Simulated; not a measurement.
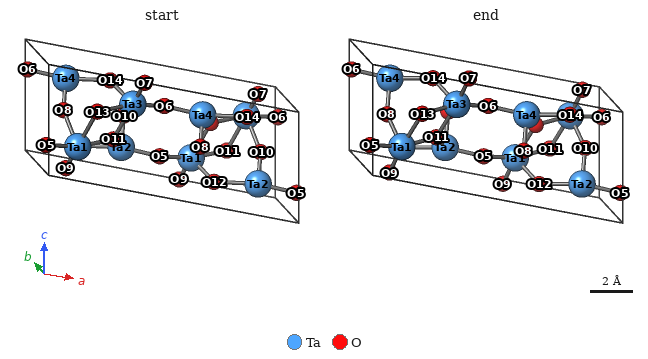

The structure of crystalline Ta2O5 (set up in C2/c) before (left) and after (right) a relaxation, at one scale.

The picture is a ball-and-stick view of the conventional cell (2 times the calculation's cell), seen slightly off an axis. Lengths and directions refer to the drawn axes.

The start goes back to a measured structure.

Theory: DFT, PAW plane waves, r2SCAN.

Input
```yaml
crystal:
  lattice:
    - [6.39265, 2.42685, 0.0]
    - [6.39265, -2.42685, 0.0]
    - [1.36195, 0.0, -5.35719]
  atoms:
    - { symbol: Ta, position: [0.3865, 0.8925, 0.7377] }
    - { symbol: Ta, position: [0.1075, 0.6135, 0.7623] }
    - { symbol: Ta, position: [0.6135, 0.1075, 0.2623] }
    - { symbol: Ta, position: [0.8925, 0.3865, 0.2377] }
    - { symbol: O, position: [0.102, 0.898, 0.75] }
    - { symbol: O, position: [0.898, 0.102, 0.25] }
    - { symbol: O, position: [0.44, 0.338, 0.01] }
    - { symbol: O, position: [0.662, 0.56, 0.49] }
    - { symbol: O, position: [0.56, 0.662, 0.99] }
    - { symbol: O, position: [0.338, 0.44, 0.51] }
    - { symbol: O, position: [0.73, 0.868, 0.645] }
    - { symbol: O, position: [0.132, 0.27, 0.855] }
    - { symbol: O, position: [0.27, 0.132, 0.355] }
    - { symbol: O, position: [0.868, 0.73, 0.145] }
  symmetry: { tolerance: 0.0003 }
kpoints:
  mp_grid: { grid: [4, 4, 4], shift: [0, 0, 0] }
magnetization:
  spin_polarized: false
scf:
  occupations: { method: fermi_dirac }
  lower_state_search: "off"
hamiltonian:
  pseudopotentials: { kind: paw }
  xc: r2scan
basis:
  ecutwfc: 500
  fft_grid_basis: typed
relax:
  max_steps: 60
  f_tol: 0.03
output:
  forces: true
  stress: true
  eigenvalues: true
  bader: true
  populations: true
  elf: true
  write_potential: true
  volumetric_format: npy
  dos:
    e_range: [-12, 8]
    de: 0.05
    projected: { site_lists: { O: [O], Ta: [Ta] } }
  write_density: true
checkpoint:
  read: saved_state
```

Run as
```bash
dft run input.yaml --threads 2 --pin off --max-ram 3584MiB --backend cpu --events-out ev --progress --plain --runs-dir out
```

Describe what moved and what it gained.

Over 6 geometry steps the energy falls by 160 meV per atom. The largest force component goes from 5.7 to 0.004 eV/Å. The largest moves, 0.21 Å, are those of O7, O8, O9 and O10. O10 goes roughly along +c. By element the largest moves are O 0.21 Å, Ta 0.01 Å. The cell doesn't change. Near-neighbour distances that change, for instance: Ta1–O9 1.670 → 1.836 Å, Ta1–O8 2.105 → 1.989 Å, Ta1–O13 2.241 → 2.153 Å, Ta1–O12 1.908 → 1.986 Å. Among the angles between lasting bonds that change: O10–Ta2–O11 102.2° → 95.2°, O7–Ta2–O14 74.5° → 81.0°, Ta1–O8–Ta4 156.6° → 150.9°. The space group stays C2/c (No. 15). The run took 4.6 min on 2 threads of Arm Neoverse V1, on a shared host, peak memory 1.2 GiB.
